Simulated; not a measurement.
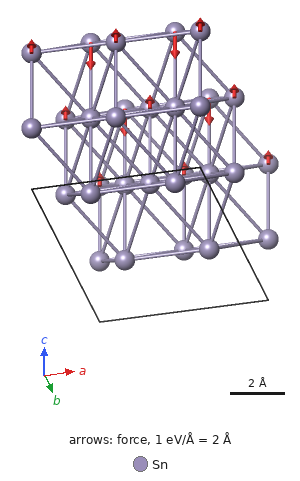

Starting geometry of a slab of composition Sn (cut from the I4/mmm phase) with the computed forces as red arrows. A ball-and-stick model of the 2 × 2 repeat of the cell, outlined in the plane, without the vacuum, seen from a free direction.

Case: clean slab, lower half held. The slab is the (1 0 0) face of Sn. 2 atoms are held fixed.

The calculation used an electronic-structure code, DFT PBEsol, scalar-relativistic, plane waves, PAW.

Input
```yaml
crystal:
  lattice:
    - [3.234653267, 0.0, 0.0]
    - [0.0, 5.0677589036, 0.0]
    - [0.0, 0.0, 23.469306534]
  atoms:
    - { symbol: Sn, position: [0.5, 0.5, 0.3621751664] }
    - { symbol: Sn, position: [0.0, 0.0, 0.4310875832] }
    - { symbol: Sn, position: [0.5, 0.5, 0.5] }
    - { symbol: Sn, position: [0.0, 0.0, 0.5689124168] }
    - { symbol: Sn, position: [0.5, 0.5, 0.6378248336] }
basis:
  ecutwfc: 420
kpoints:
  mp_grid: { grid: [9, 6, 1] }
hamiltonian:
  xc: pbesol
scf:
  occupations: { method: gaussian, width: 0.1 }
output:
  forces: true
  eigenvalues: true
relax:
  adjacent_minimum: "off"
  f_tol: 0.03
  max_steps: 70
  constraints: [{ sites: [0, 1] }]
efield:
  axis: 3
  dipole_correction: true
  ramp_width: 0.04
```

Command:
```bash
dft run input.yaml --threads 2 --pin off --max-ram 5120MiB --backend cpu --events-out ev --progress --plain --runs-dir out
```

> Is this structure relaxed? If not, where do the atoms go?

It isn't relaxed: the largest force vector, on Sn5, is 0.58 eV/Å. The final displacements follow the starting forces only in part (cosine between the two patterns 0.81). Over 3 geometry steps the energy falls by 0.109 eV per cell of the calculation. Largest force component left free by the constraints: 0.58 eV/Å at the start, 0.0044 eV/Å at the end. The atom that moves furthest is Sn5 (0.34 Å along the normal (−c)). The lattice vectors keep their values. Among the contacts that change: Sn3–Sn5 3.235 → 3.047 Å, Sn1–Sn3 3.235 → 3.080 Å, Sn4–Sn5 3.414 → 3.265 Å, Sn3–Sn4 3.414 → 3.490 Å. Cost: 66 s on 2 threads of Arm Neoverse V2 (shared host), peak memory 0.64 GiB.
